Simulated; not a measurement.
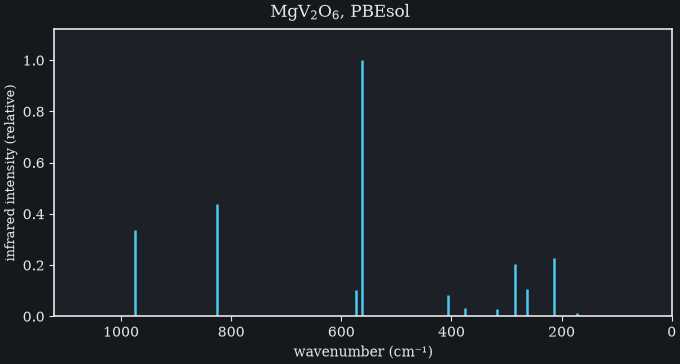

The picture above shows the infrared spectrum of the zone-centre phonons for MgV₂O₆, space group C2/m (No. 12). The spectrum is scaled to its strongest line. These are zero-field (TO) frequencies; inactive modes don't show.

Starting cell:
```xyz
9
Lattice="4.9146 -1.7282 0.6198 4.9146 1.7282 0.6198 -1.8156 0.0000 6.7591" Properties=species:S:1:pos:R:3 pbc="T T T"
Mg    0.0000    0.0000    0.0000
V     6.7349    0.0000    3.0128
V     1.2788    0.0000    4.9859
O     8.3021    0.0000    2.5715
O    -0.2884    0.0000    5.4272
O     6.5714    0.0000    5.0613
O     1.4423    0.0000    2.9374
O     5.7945    0.0000    1.6202
O     2.2192    0.0000    6.3785
```

Computed with an electronic-structure code: perturbation theory at the zone centre of a relaxed insulator, optical modes (intensities summed over a level), dielectric tensors and Born charges, a negative frequency is imaginary, spin-unpolarised plane waves. Level: PBEsol.

- periodic directions: 3
- potentials: PAW
- wave cutoff: 420 eV
- k mesh: 6×6×4

Q: Which are the strongest infrared lines?

A: The strongest infrared line is at 562.0 cm⁻¹, followed by 826.4 (44 % of it), 974.2 (34 % of it) and 213.9 (23 % of it).

The PBEsol phonon run behind this needed 3.5 min of wall time on 4 threads of Intel Xeon Platinum 8488C (Sapphire Rapids), with a peak memory of 2 GiB. Command: `dft run input.yaml --threads 4 --pin off --max-ram 7372MiB --backend cpu --events-out ev --progress --plain --runs-dir out`. The host was shared, and the program was a development build.
